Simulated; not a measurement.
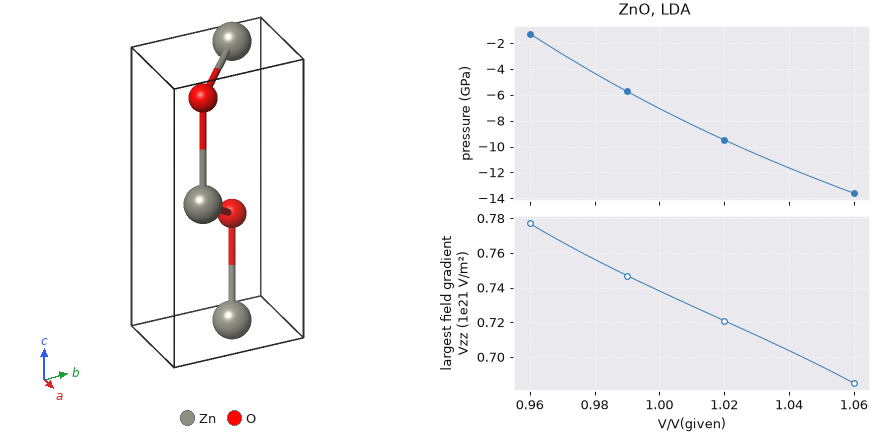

The plot gives the computed pressure and largest field gradient Vzz against V/V(given) for ZnO, space group P6_3mc (No. 186). The conventional cell is drawn beside the plot.

Starting cell:
```xyz
4
Lattice="3.2494 0.0000 0.0000 -1.6247 2.8141 0.0000 0.0000 0.0000 5.2038" Properties=species:S:1:pos:R:3 pbc="T T T"
Zn    0.0000    1.8761    0.0000
Zn    1.6247    0.9380    2.6019
O     0.0000    1.8761    1.9884
O     1.6247    0.9380    4.5903
```

How it was computed, with an electronic-structure code: periodic Kohn-Sham DFT of a crystal at fixed atoms, scaled to the stated factor times the given cell; pressure positive in compression. Level: LDA.

```
       setting            value
        method  frozen-core PAW
    relativity           scalar
        k mesh            8×8×5
   occupations      Fermi–Dirac
smearing width          0.01 eV
   wave cutoff           420 eV
       PAW set           soft_2
```

V(given) is 11.90 Å³/atom.

Q: Read off the course of the pressure.

A: It falls from −1.3 GPa at V/V(given) 0.96 to −13.6 GPa at 1.06.

Q: What does the largest field gradient Vzz do across the range?

A: It falls from 0.777 1e21 V/m² at V/V(given) 0.96 to 0.685 1e21 V/m² at 1.06.

Note: PAW files made with PBE; the volumes run don't bracket the minimum of the energy, so any equilibrium value is extrapolated; the atomic fractions, and in a volume scan the shape, are frozen while scaling, which makes layered, chain and framework solids too stiff.

Run times: 4 timed runs behind this (inputs of 4 atoms) took 1.6 to 1.9 s of wall time each, on one thread of AMD EPYC 9R45 (Zen 5). Launch command: `dft run input.yaml --threads 1 --pin off --max-ram 4096MiB --backend cpu --events-out ev --progress --plain --runs-dir out`. The hosts were shared with other jobs. The program was a development build.
